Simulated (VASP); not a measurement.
**Run report: PtTe2, core levels calculation (part 2 of 3)**

Continued. System: PtTe2 (P-3m1, 18 atoms in the cell). Method: Kohn-Sham DFT of a periodic cell, PBEsol, VASP PAW PBE potentials, recommended, no spin polarisation (VASP 6.6.1); cutoff 520 eV, 3×3×2 k-mesh, methfessel-paxton of 0.1 eV. The structure derives from an entry of the Crystallography Open Database.

Geometry of the input (Å; fractional positions):
```
6.0150  3.4728  0.0000
-6.0150  3.4728  0.0000
0.0000  0.0000  10.4020
Te 0.3333  0.3333  0.1250
Te 0.3333  0.3333  0.6250
Te 0.6667  0.0000  0.1250
Te 0.6667  0.0000  0.6250
Te -0.0000  0.6667  0.1250
Te -0.0000  0.6667  0.6250
Te 0.3333  1.0000  0.3750
Te 0.3333  1.0000  0.8750
Te 0.6667  0.6667  0.3750
Te 0.6667  0.6667  0.8750
Te -0.0000  0.3333  0.3750
Te -0.0000  0.3333  0.8750
Pt 0.0000  0.0000  0.0000
Pt 0.0000  0.0000  0.5000
Pt 0.3333  0.6667  0.0000
Pt 0.3333  0.6667  0.5000
Pt 0.6667  0.3333  0.0000
Pt 0.6667  0.3333  0.5000
```

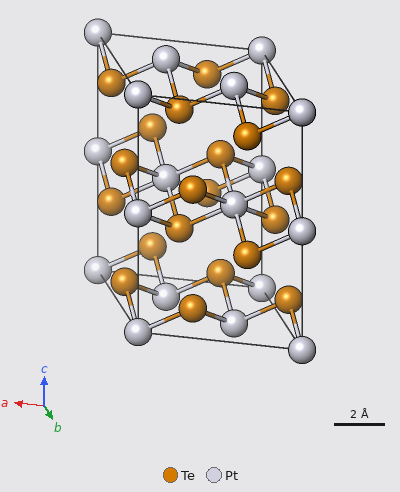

*The structure (ball-and-stick view of the cell of the calculation, seen at an oblique angle).*

Parts of OUTCAR, continued:
```
 k-point     1 :       0.0000    0.0000    0.0000
  band No.  band energies     occupation
      1      -5.5283      2.00000
      2      -4.8260      2.00000
      3      -3.5994      2.00000
      4      -3.1723      2.00000
      5      -3.1723      2.00000
      6      -3.1723      2.00000
      7      -3.1723      2.00000
      8      -3.0952      2.00000
      9      -3.0952      2.00000
     10      -3.0952      2.00000
     11      -3.0952      2.00000
     12      -1.9540      2.00000
     13       1.8202      2.00000
     14       1.8202      2.00000
     15       1.8835      2.00000
     16       2.4646      2.00000
     17       2.4646      2.00000
     18       2.4646      2.00000
     19       2.4646      2.00000
     20       2.4756      2.00000
     21       2.4756      2.00000
     22       2.6921      2.00000
     23       2.6921      2.00000
     24       2.7682      2.00000
     25       2.7682      2.00000
     26       3.0317      2.00000
     27       3.0317      2.00000
     28       3.0317      2.00000
     29       3.0317      2.00000
     30       4.0121      2.00000
     31       4.2235      2.00000
     32       4.2235      2.00000
     33       4.2235      2.00000
     34       4.2235      2.00000
     35       4.5524      2.00000
     36       4.5524      2.00000
     37       4.5524      2.00000
     38       4.5524      2.00000
     39       4.6683      2.00000
     40       4.6683      2.00000
     41       4.7521      2.00000
     42       4.7521      2.00000
     43       4.7857      2.00000
     44       4.7857      2.00000
     45       4.9177      2.00000
     46       4.9177      2.00000
     47       5.0808      2.00000
     48       5.0808      2.00000
     49       5.9901      2.00000
     50       5.9901      2.00000
     51       5.9901      2.00000
     52       5.9901      2.00000
     53       6.0699      2.00000
     54       6.4749      2.00000
     55       6.6042      2.00000
     56       6.6042      2.00000
     57       6.7890      2.00000
     58       6.7890      2.00000
     59       6.7890      2.00000
     60       6.7890      2.00000
     61       7.4559      2.00000
     62       7.6517      2.00000
     63       7.6517      2.00000
     64       8.2295      2.00000
     65       8.2295      2.00000
     66       8.6411      2.01458
     67       8.6411      2.01458
     68       8.6411      2.01458
     69       8.6411      2.01458
     70       9.9865     -0.00000
     71       9.9865     -0.00000
     72      10.1685     -0.00000
     73      11.1000      0.00000
     74      11.1000      0.00000
     75      11.2608      0.00000
     76      11.2608      0.00000
     77      11.2608      0.00000
     78      11.2609      0.00000

 k-point     2 :       0.3333    0.0000    0.0000
  band No.  band energies     occupation
      1      -5.1152      2.00000
      2      -4.4249      2.00000
      3      -4.0614      2.00000
      4      -3.5083      2.00000
      5      -3.4787      2.00000
      6      -3.4551      2.00000
      7      -3.3604      2.00000
      8      -3.2492      2.00000
      9      -3.1589      2.00000
     10      -3.0310      2.00000
     11      -2.7022      2.00000
     12      -2.1969      2.00000
     13       1.4311      2.00000
     14       1.8475      2.00000
     15       2.2753      2.00000
     16       2.2880      2.00000
     17       2.3231      2.00000
     18       2.4027      2.00000
     19       2.6654      2.00000
     20       2.7326      2.00000
     21       2.9227      2.00000
     22       2.9333      2.00000
     23       2.9957      2.00000
     24       3.0746      2.00000
     25       3.2537      2.00000
     26       3.2789      2.00000
     27       3.4687      2.00000
     28       3.5772      2.00000
     29       3.6942      2.00000
     30       3.7727      2.00000
     31       3.9198      2.00000
     32       3.9523      2.00000
     33       4.0037      2.00000
     34       4.3371      2.00000
     35       4.3452      2.00000
     36       4.4101      2.00000
     37       4.4392      2.00000
     38       4.5020      2.00000
     39       4.5343      2.00000
     40       4.5687      2.00000
     41       4.5808      2.00000
     42       5.0081      2.00000
     43       5.0681      2.00000
     44       5.0796      2.00000
     45       5.1300      2.00000
     46       5.1534      2.00000
     47       5.1759      2.00000
     48       5.4885      2.00000
     49       5.5127      2.00000
     50       5.6014      2.00000
     51       5.6563      2.00000
     52       5.8689      2.00000
     53       5.9840      2.00000
     54       6.1210      2.00000
     55       6.1308      2.00000
     56       6.1948      2.00000
     57       6.6583      2.00000
     58       6.7624      2.00000
     59       6.7924      2.00000
     60       7.0082      2.00000
     61       7.0934      2.00000
     62       7.2379      2.00000
     63       7.9673      2.00000
     64       8.1833      2.00000
     65       8.2826      2.00000
     66       8.9289     -0.00349
     67       8.9302     -0.00889
     68       9.0886     -0.00292
     69       9.1012     -0.00166
     70       9.8375     -0.00000
     71       9.8978     -0.00000
     72      10.0844     -0.00000
     73      10.1494     -0.00000
     74      10.2223     -0.00000
     75      10.4940     -0.00000
     76      10.5917     -0.00000
     77      10.6727     -0.00000
     78      10.7306     -0.00000

 k-point     3 :       0.3333    0.3333    0.0000
  band No.  band energies     occupation
      1      -4.3764      2.00000
      2      -4.3764      2.00000
      3      -4.3764      2.00000
      4      -3.7843      2.00000
      5      -3.7843      2.00000
      6      -3.7843      2.00000
      7      -3.2902      2.00000
      8      -3.2902      2.00000
      9      -3.2902      2.00000
     10      -2.5988      2.00000
     11      -2.5988      2.00000
     12      -2.5988      2.00000
     13       2.0352      2.00000
     14       2.0352      2.00000
     15       2.0352      2.00000
     16       2.5898      2.00000
     17       2.5898      2.00000
     18       2.5898      2.00000
     19       2.7562      2.00000
     20       2.7562      2.00000
     21       2.7562      2.00000
     22       3.1351      2.00000
     23       3.1351      2.00000
     24       3.1351      2.00000
     25       3.2404      2.00000
     26       3.2404      2.00000
     27       3.2404      2.00000
     28       3.2756      2.00000
     29       3.2756      2.00000
     30       3.2756      2.00000
     31       3.8476      2.00000
     32       3.8476      2.00000
     33       3.8476      2.00000
     34       4.5736      2.00000
     35       4.5736      2.00000
     36       4.5736      2.00000
     37       4.5753      2.00000
     38       4.5753      2.00000
     39       4.5753      2.00000
     40       4.6100      2.00000
     41       4.6100      2.00000
     42       4.6100      2.00000
     43       5.1618      2.00000
     44       5.1618      2.00000
     45       5.1618      2.00000
     46       5.3277      2.00000
     47       5.3277      2.00000
     48       5.3277      2.00000
     49       6.0346      2.00000
     50       6.0346      2.00000
     51       6.0346      2.00000
     52       6.0911      2.00000
     53       6.0911      2.00000
     54       6.0911      2.00000
     55       6.2580      2.00000
     56       6.2580      2.00000
     57       6.2580      2.00000
     58       6.9291      2.00000
     59       6.9291      2.00000
     60       6.9291      2.00000
     61       6.9770      2.00000
     62       6.9770      2.00000
     63       6.9770      2.00000
     64       8.1381      2.00000
     65       8.1381      2.00000
     66       8.1381      2.00000
     67       9.4818     -0.00000
     68       9.4818     -0.00000
     69       9.4818     -0.00000
     70       9.6564     -0.00000
     71       9.6564     -0.00000
     72       9.6564     -0.00000
     73       9.7437     -0.00000
     74       9.7437     -0.00000
     75       9.7437     -0.00000
     76      11.1529      0.00000
     77      11.1529      0.00000
     78      11.1529      0.00000

 k-point     4 :       0.0000    0.0000    0.5000
  band No.  band energies     occupation
      1      -5.2667      2.00000
      2      -5.2667      2.00000
      3      -3.1345      2.00000
      4      -3.1345      2.00000
      5      -3.1345      2.00000
      6      -3.1345      2.00000
      7      -3.1345      2.00000
      8      -3.1345      2.00000
      9      -3.1345      2.00000
     10      -3.1345      2.00000
     11      -2.7629      2.00000
     12      -2.7629      2.00000
     13       2.0899      2.00000
     14       2.0899      2.00000
     15       2.0899      2.00000
     16       2.0899      2.00000
     17       2.7216      2.00000
     18       2.7216      2.00000
     19       2.7216      2.00000
     20       2.7216      2.00000
     21       2.7216      2.00000
     22       2.7216      2.00000
     23       2.7216      2.00000
     24       2.7216      2.00000
     25       2.7296      2.00000
     26       2.7296      2.00000
     27       2.7296      2.00000
     28       2.7296      2.00000
     29       2.9279      2.00000
     30       2.9279      2.00000
     31       4.4091      2.00000
     32       4.4091      2.00000
     33       4.4091      2.00000
     34       4.4091      2.00000
     35       4.4091      2.00000
     36       4.4091      2.00000
     37       4.4091      2.00000
     38       4.4091      2.00000
     39       4.7679      2.00000
     40       4.7679      2.00000
     41       4.7679      2.00000
     42       4.7679      2.00000
     43       4.9100      2.00000
     44       4.9100      2.00000
     45       4.9100      2.00000
     46       4.9100      2.00000
     47       5.6926      2.00000
     48       5.6926      2.00000
     49       5.6926      2.00000
     50       5.6926      2.00000
     51       6.1614      2.00000
     52       6.1614      2.00000
     53       6.2856      2.00000
     54       6.2856      2.00000
     55       6.2856      2.00000
     56       6.2856      2.00000
     57       6.2856      2.00000
     58       6.2856      2.00000
     59       6.2856      2.00000
     60       6.2856      2.00000
     61       7.9062      2.00000
     62       7.9062      2.00000
     63       7.9062      2.00000
     64       7.9062      2.00000
     65       8.9022      0.17595
     66       8.9022      0.17595
     67       9.8927     -0.00000
     68       9.8927     -0.00000
     69       9.8927     -0.00000
     70       9.8927     -0.00000
     71       9.8927     -0.00000
     72       9.8927     -0.00000
     73       9.8927     -0.00000
     74       9.8927     -0.00000
     75      10.5224     -0.00000
     76      10.5224     -0.00000
     77      10.5224     -0.00000
     78      10.5224     -0.00000

 k-point     5 :       0.3333    0.0000    0.5000
  band No.  band energies     occupation
      1      -4.8639      2.00000
      2      -4.8639      2.00000
      3      -3.8745      2.00000
      4      -3.8745      2.00000
      5      -3.4094      2.00000
      6      -3.4094      2.00000
      7      -3.0959      2.00000
      8      -3.0959      2.00000
      9      -2.8829      2.00000
     10      -2.8829      2.00000
     11      -2.7692      2.00000
     12      -2.7692      2.00000
     13       1.6437      2.00000
     14       1.6437      2.00000
     15       2.3223      2.00000
     16       2.3223      2.00000
     17       2.4274      2.00000
     18       2.4274      2.00000
     19       2.6096      2.00000
     20       2.6096      2.00000
     21       2.9278      2.00000
     22       2.9278      2.00000
     23       2.9975      2.00000
     24       2.9975      2.00000
     25       3.3328      2.00000
     26       3.3328      2.00000
     27       3.5595      2.00000
     28       3.5595      2.00000
     29       3.6099      2.00000
     30       3.6099      2.00000
     31       4.0287      2.00000
     32       4.0287      2.00000
     33       4.1645      2.00000
     34       4.1645      2.00000
     35       4.3156      2.00000
     36       4.3156      2.00000
     37       4.4678      2.00000
     38       4.4678      2.00000
     39       4.5447      2.00000
     40       4.5447      2.00000
     41       4.8228      2.00000
     42       4.8228      2.00000
     43       5.1213      2.00000
     44       5.1213      2.00000
     45       5.1306      2.00000
     46       5.1306      2.00000
     47       5.1975      2.00000
     48       5.1975      2.00000
     49       5.5889      2.00000
     50       5.5889      2.00000
     51       5.6936      2.00000
     52       5.6936      2.00000
     53       5.7619      2.00000
     54       5.7619      2.00000
     55       6.6619      2.00000
     56       6.6619      2.00000
     57       6.9612      2.00000
     58       6.9612      2.00000
     59       7.1744      2.00000
     60       7.1744      2.00000
     61       7.3199      2.00000
     62       7.3199      2.00000
     63       7.4397      2.00000
     64       7.4397      2.00000
     65       8.2232      2.00000
     66       8.2232      2.00000
     67       9.1428     -0.00020
     68       9.1428     -0.00020
     69       9.4111     -0.00000
     70       9.4111     -0.00000
     71       9.7415     -0.00000
     72       9.7415     -0.00000
     73      10.4779     -0.00000
     74      10.4779     -0.00000
     75      10.6625     -0.00000
     76      10.6625     -0.00000
     77      10.7006     -0.00000
     78      10.7006     -0.00000

 k-point     6 :       0.3333    0.3333    0.5000
  band No.  band energies     occupation
      1      -4.2138      2.00000
      2      -4.2138      2.00000
      3      -4.2138      2.00000
      4      -4.1121      2.00000
      5      -4.1121      2.00000
      6      -4.1121      2.00000
      7      -2.9713      2.00000
      8      -2.9713      2.00000
      9      -2.9713      2.00000
     10      -2.7398      2.00000
     11      -2.7398      2.00000
     12      -2.7398      2.00000
     13       1.9259      2.00000
     14       1.9259      2.00000
     15       1.9259      2.00000
     16       2.4393      2.00000
     17       2.4393      2.00000
     18       2.4393      2.00000
     19       2.9484      2.00000
     20       2.9484      2.00000
     21       2.9484      2.00000
     22       3.1107      2.00000
     23       3.1107      2.00000
     24       3.1107      2.00000
     25       3.2013      2.00000
     26       3.2013      2.00000
     27       3.2013      2.00000
     28       3.2728      2.00000
     29       3.2728      2.00000
     30       3.2728      2.00000
     31       4.2712      2.00000
     32       4.2712      2.00000
     33       4.2712      2.00000
     34       4.3537      2.00000
     35       4.3537      2.00000
     36       4.3537      2.00000
     37       4.4907      2.00000
     38       4.4907      2.00000
     39       4.4907      2.00000
     40       4.6790      2.00000
     41       4.6790      2.00000
     42       4.6790      2.00000
     43       5.2014      2.00000
     44       5.2014      2.00000
     45       5.2014      2.00000
     46       5.3668      2.00000
     47       5.3668      2.00000
     48       5.3668      2.00000
     49       5.8481      2.00000
     50       5.8481      2.00000
     51       5.8481      2.00000
     52       6.4266      2.00000
     53       6.4266      2.00000
     54       6.4266      2.00000
     55       6.4844      2.00000
     56       6.4844      2.00000
     57       6.4844      2.00000
     58       6.5290      2.00000
     59       6.5290      2.00000
     60       6.5290      2.00000
     61       6.6928      2.00000
     62       6.6928      2.00000
     63       6.6928      2.00000
     64       8.3669      2.00000
     65       8.3669      2.00000
     66       8.3669      2.00000
     67       8.8043      1.61566
     68       8.8043      1.61566
     69       8.8043      1.61566
     70       9.9423     -0.00000
     71       9.9423     -0.00000
     72       9.9423     -0.00000
     73      10.5946     -0.00000
     74      10.5946     -0.00000
     75      10.5946     -0.00000
     76      10.9395      0.00000
     77      10.9395      0.00000
     78      10.9395      0.00000
 [bands above 78 left out]

------------------------ aborting loop because EDIFF is reached ----------------------------------------

  FORCE on cell =-STRESS in cart. coord.  units (eV):
  Direction    XX          YY          ZZ          XY          YZ          ZX
  --------------------------------------------------------------------------------------
  -------------------------------------------------------------------------------------
  Total       11.6230233     11.6230233      8.9856291      0.0000000      0.0000000      0.0000000
  in kB       42.8521098     42.8521098     33.1284862      0.0000000      0.0000000      0.0000000
  external PRESSURE =      39.6109019 kB  Pullay stress =       0.0000000 kB

 VOLUME and BASIS-vectors are now :
 -----------------------------------------------------------------------------
  energy-cutoff  :      520.00
  volume of cell :      434.57
      direct lattice vectors                 reciprocal lattice vectors
     6.015000000  3.472761869  0.000000000     0.083125520  0.143977623  0.000000000
    -6.015000000  3.472761869  0.000000000    -0.083125520  0.143977623  0.000000000
     0.000000000  0.000000000 10.402000000     0.000000000  0.000000000  0.096135359

 POSITION                                       TOTAL-FORCE (eV/Angst)
 -----------------------------------------------------------------------------------
     -0.00000      2.31517      1.30025         0.000000      0.000000      0.749600
     -0.00000      2.31517      6.50125        -0.000000      0.000000      0.749600
      4.01000      2.31517      1.30025         0.000000      0.000000      0.749600
      4.01000      2.31517      6.50125         0.000000     -0.000000      0.749600
     -4.01000      2.31517      1.30025        -0.000000      0.000000      0.749600
     -4.01000      2.31517      6.50125         0.000000      0.000000      0.749600
      2.00500      1.15759      3.90075         0.000000     -0.000000     -0.749600
      2.00500      1.15759      9.10175         0.000000     -0.000000     -0.749600
      0.00000      4.63035      3.90075        -0.000000     -0.000000     -0.749600
      0.00000      4.63035      9.10175         0.000000     -0.000000     -0.749600
     -2.00500      1.15759      3.90075        -0.000000      0.000000     -0.749600
     -2.00500      1.15759      9.10175        -0.000000     -0.000000     -0.749600
      0.00000      0.00000      0.00000        -0.000000      0.000000      0.000000
      0.00000      0.00000      5.20100        -0.000000      0.000000      0.000000
     -2.00500      3.47276      0.00000        -0.000000      0.000000      0.000000
     -2.00500      3.47276      5.20100        -0.000000      0.000000      0.000000
      2.00500      3.47276      0.00000        -0.000000      0.000000      0.000000
      2.00500      3.47276      5.20100        -0.000000      0.000000      0.000000
 -----------------------------------------------------------------------------------
    total drift:                               -0.000000      0.000000     -0.000000

  FREE ENERGIE OF THE ION-ELECTRON SYSTEM (eV)
  ---------------------------------------------------
  free  energy   TOTEN  =       -91.2057170736 eV

  energy  without entropy=      -91.2048953180  energy(sigma->0) =      -91.20544316
```

CONTCAR:
```
Te2Pt
   1.00000000000000
     6.0149999999999997    3.4727618690000002    0.0000000000000000
    -6.0149999999999997    3.4727618690000002    0.0000000000000000
     0.0000000000000000    0.0000000000000000   10.4019999999999992
  Te              Pt
    12     6
Direct
     0.3333333332999970    0.3333333333999988    0.1250000000000000
     0.3333333332999970    0.3333333333999988    0.6250000000000000
     0.6666666667000030    0.0000000000000000    0.1250000000000000
     0.6666666667000030    0.0000000000000000    0.6250000000000000
     0.0000000000000000    0.6666666667000030    0.1250000000000000
     0.0000000000000000    0.6666666667000030    0.6250000000000000
     0.3333333332999970    0.0000000000000000    0.3750000000000000
     0.3333333332999970    0.0000000000000000    0.8750000000000000
     0.6666666667000030    0.6666666666000012    0.3750000000000000
     0.6666666667000030    0.6666666666000012    0.8750000000000000
     0.0000000000000000    0.3333333332999970    0.3750000000000000
```

The VASP run behind this (18 atoms in its input) took 2.6 min (wall time) on 4 MPI ranks of Intel Xeon Platinum 8488C (Sapphire Rapids). Command: `mpirun -np 4 vasp_std > vasp.out`. The host was shared with other jobs.
